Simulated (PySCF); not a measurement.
## BP: charges calculation

System: BP (2 atoms in the cell).
Method: Kohn-Sham DFT of a periodic cell in Gaussian orbitals, r2SCAN0, gth-dzvp/gth-pbe, no spin polarisation (PySCF 2.14.0).

The structure derives from an entry of the Crystallography Open Database.

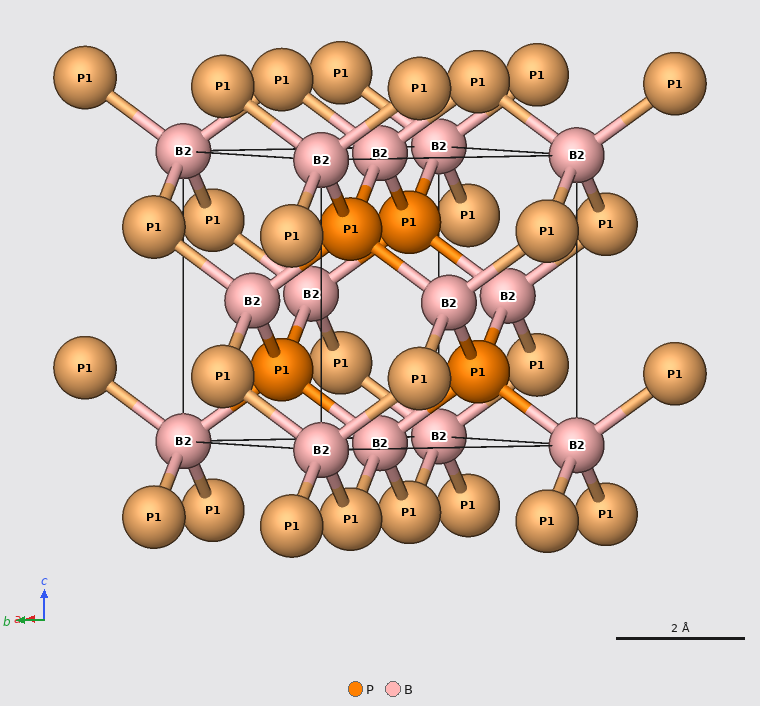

**Figure 1.** The structure (ball-and-stick view of the cell 4 times as large as that of the calculation, set on its symmetry axes, seen at an oblique angle; neighbours outside the cell are drawn fainter; atoms are numbered from 1 in the order of the input). Near neighbours in the crystal (not all of them lie inside the picture): P has 4 B at 1.97 Å; B has 4 P at 1.97 Å.

The input
```python
import json
import numpy as np
from pyscf.pbc import gto, scf, dft, df

cell = gto.Cell()
cell.basis = 'gth-dzvp'
cell.pseudo = 'gth-pbe'
cell.fromfile('BP.xyz')
cell.ke_cutoff = 86  # hartree
cell.exp_to_discard = 0.02
cell.precision = 1e-08
cell.max_memory = 5040  # MB
cell.verbose = 4
cell.build()

res = {}
kpts = cell.make_kpts([2, 2, 2])
mf = dft.KRKS(cell, kpts, xc='HYB_MGGA_XC_R2SCAN0', exxdiv='ewald')
mf = mf.density_fit()
mf.with_df._cderi = 'cderi.h5'  # three-centre integrals saved by an earlier run on this cell, basis and mesh
mf.grids = dft.gen_grid.UniformGrids(cell)
mf.conv_tol = 1e-07
mf.max_cycle = 60

mf.kernel()
res.update(converged=bool(mf.converged), e_tot=mf.e_tot, nelec=cell.nelectron, nao=cell.nao, mesh=list(map(int, cell.mesh)), a=cell.lattice_vectors().tolist(), coords=cell.atom_coords().tolist(),
           mo_energy=[np.real(x).tolist() for x in mf.mo_energy], mo_occ=[np.real(x).tolist() for x in mf.mo_occ])
res.update(kpts=cell.get_scaled_kpts(kpts).tolist())
res['parts'] = {k: float(np.real(v)) for k, v in mf.scf_summary.items() if np.isscalar(v)}
json.dump(res, open('results.json', 'w'))
if not mf.converged:
    raise SystemExit('SCF not converged')

print('levels (eV)')
for i, kp in enumerate(res['kpts'][:40]):
    print('k %7.4f %7.4f %7.4f  ' % tuple(kp), ' '.join('%.3f' % (x * 27.211386) for x in res['mo_energy'][i][:9]))

# Mulliken populations
dm, s = np.asarray(mf.make_rdm1()), np.asarray(mf.get_ovlp())
sites = cell.aoslice_by_atom()[:, 2:]
tot = np.einsum('kij,kji->i', dm, s).real / len(kpts)
res['mulliken'] = [cell.atom_charge(i) - tot[a0:a1].sum() for i, (a0, a1) in enumerate(sites)]
print('Mulliken charges', np.round(res['mulliken'], 5))
res['meta_lowdin'] = mf.mulliken_meta()[1].tolist()
res['done'] = True
json.dump(res, open('results.json', 'w'))
```

File BP.xyz
```
2
Lattice="0.0000000000 2.2690000000 2.2690000000 2.2690000000 0.0000000000 2.2690000000 2.2690000000 2.2690000000 0.0000000000" Properties=species:S:1:pos:R:3 pbc="T T T"
P      3.4035000000      3.4035000000      3.4035000000
B      0.0000000000      0.0000000000      0.0000000000
```

Run on 4 threads of Arm Neoverse V1, 24 GiB of memory available, shared host.

Launched with:
```bash
OMP_NUM_THREADS=4 python -u run.py > log
```

Output
```
Discarded 0 diffused primitive functions, 0 contracted functions

******** <class 'pyscf.pbc.dft.krks.KRKS'> ********
method = KRKS
initial guess = minao
damping factor = 0
level_shift factor = 0
DIIS = <class 'pyscf.scf.diis.CDIIS'>
diis_start_cycle = 1
diis_space = 8
diis_damp = 0
SCF conv_tol = 1e-07
SCF conv_tol_grad = None
SCF max_cycles = 60
direct_scf = True
direct_scf_tol = 1e-13

******** PBC SCF flags ********
N kpts = 8
Exchange divergence treatment (exxdiv) = ewald
    madelung (= occupied orbital energy shift) = 0.26732090401414993
    Total energy shift due to Ewald probe charge = -1/2 * Nelec*madelung = -1.06928361606
DF object = <pyscf.pbc.df.df.GDF object>
XC functionals = HYB_MGGA_XC_R2SCAN0
small_rho_cutoff = 0
Uniform grid, mesh = [27 27 27]
Set gradient conv threshold to 0.000316228

******** <class 'pyscf.pbc.df.rsdf_builder._RSNucBuilder'> ********
mesh = [11 11 11] (1331 PWs)
ke_cutoff = 13.420633862507898
omega = 0.4624449001892371
exclude_d_aux = False
exclude_dd_block = True
j2c_eig_always = False
has_long_range = True
nelec by numeric integration = 7.999999999999815
init E= -9.86362650230164
  HOMO = 0.336284353091  LUMO = 0.404039501769  gap/eV = 1.84371
nelec by numeric integration = 7.9999999999999645
cycle= 1 E= -9.32842174782986  delta_E= 0.535  |g|= 0.538  |ddm|= 20.1
  HOMO = 0.319512379348  LUMO = 0.439435620804  gap/eV = 3.26328
nelec by numeric integration = 7.99999999999999
cycle= 2 E= -9.33403564250426  delta_E= -0.00561  |g|= 0.386  |ddm|= 10.5
  HOMO = 0.313098630676  LUMO = 0.438262795987  gap/eV = 3.40589
nelec by numeric integration = 7.999999999999991
cycle= 3 E= -9.3405353929406  delta_E= -0.0065  |g|= 0.0184  |ddm|= 2.18
  HOMO = 0.311743413031  LUMO = 0.43790851486  gap/eV = 3.43313
nelec by numeric integration = 7.99999999999999
cycle= 4 E= -9.34055050395971  delta_E= -1.51e-05  |g|= 0.000678  |ddm|= 0.651
  HOMO = 0.311828127334  LUMO = 0.437964893848  gap/eV = 3.43236
nelec by numeric integration = 7.999999999999989
cycle= 5 E= -9.3405505414501  delta_E= -3.75e-08  |g|= 5.24e-05  |ddm|= 0.0658
  HOMO = 0.311826908418  LUMO = 0.437964284839  gap/eV = 3.43237
```

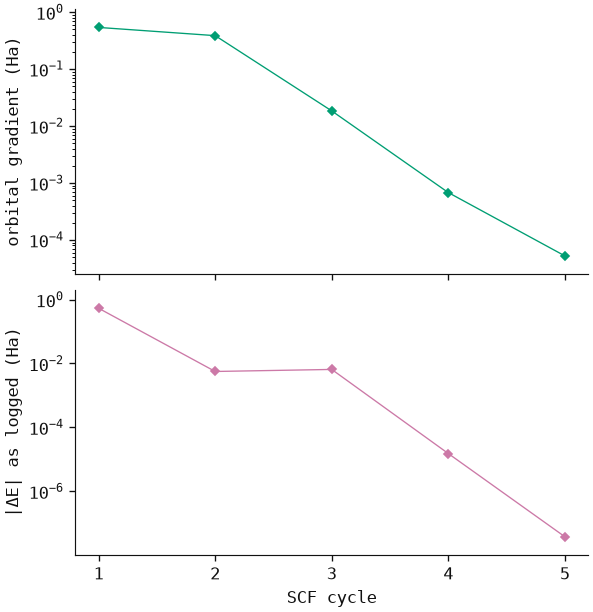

**Figure 2.** Convergence of the self-consistent field: orbital gradient and size of the energy change against the SCF cycle. The residual falls at every step.

```
nelec by numeric integration = 7.999999999999989
Extra cycle  E= -9.34055054203267  delta_E= -5.83e-10  |g|= 1.13e-05  |ddm|= 0.000705
converged SCF energy = -9.34055054203267
levels (eV)
k  0.0000  0.0000  0.0000   -8.880 8.485 8.485 8.485 14.167 14.167 14.167 18.529 24.094
k  0.0000  0.0000  0.5000   -5.146 -1.614 6.491 6.491 14.680 15.650 15.650 21.681 27.214
k -0.0000  0.5000  0.0000   -5.146 -1.614 6.491 6.491 14.680 15.650 15.650 21.681 27.214
k  0.0000  0.5000  0.5000   -3.384 -1.222 3.861 3.861 11.918 12.223 24.130 24.130 27.742
k  0.5000 -0.0000 -0.0000   -5.146 -1.614 6.491 6.491 14.680 15.650 15.650 21.681 27.214
k  0.5000  0.0000  0.5000   -3.384 -1.222 3.861 3.861 11.918 12.223 24.130 24.130 27.742
k  0.5000  0.5000  0.0000   -3.384 -1.222 3.861 3.861 11.918 12.223 24.130 24.130 27.742
k  0.5000  0.5000  0.5000   -5.146 -1.614 6.491 6.491 14.680 15.650 15.650 21.681 27.214
Mulliken charges [-0.81496  0.81496]
 ** Mulliken pop on meta-lowdin orthogonal AOs **
 ** Mulliken pop  **
pop of  0 P 3s            1.06729
pop of  0 P 4s            0.00171
pop of  0 P 3px           1.07563
pop of  0 P 3py           1.07563
pop of  0 P 3pz           1.07563
pop of  0 P 4px           0.00269
pop of  0 P 4py           0.00269
pop of  0 P 4pz           0.00269
pop of  0 P 3dxy          0.01037
pop of  0 P 3dyz          0.01037
pop of  0 P 3dz^2         0.00126
pop of  0 P 3dxz          0.01037
pop of  0 P 3dx2-y2       0.00126
pop of  1 B 2s            0.79365
pop of  1 B 3s            0.00263
pop of  1 B 2px           0.95043
pop of  1 B 2py           0.95043
pop of  1 B 2pz           0.95043
pop of  1 B 3px           0.00220
pop of  1 B 3py           0.00220
pop of  1 B 3pz           0.00220
pop of  1 B 3dxy          0.00273
pop of  1 B 3dyz          0.00273
pop of  1 B 3dz^2         0.00002
pop of  1 B 3dxz          0.00273
pop of  1 B 3dx2-y2       0.00002
 ** Mulliken atomic charges  **
charge of    0P =      0.66243
charge of    1B =     -0.66243
```

Key numbers

| quantity | value |
| --- | --- |
| outcome | converged |
| space group (tolerance 0.01 Å) | F-43m (216) |
| electrons treated | 8 |
| free energy | −254.1693 eV |
| total energy | −254.1693 eV |
| Fermi energy | 8.485 eV |
| gap on the k-point mesh | 3.43 eV |
| wall time | 8.5 s (CPU time 26 s) |
| peak memory | 0.42 GiB |

Remarks

Points of doubt noted for this run: coarse mesh. The k-point mesh is coarse for a cell of this size, so the results may not be converged.
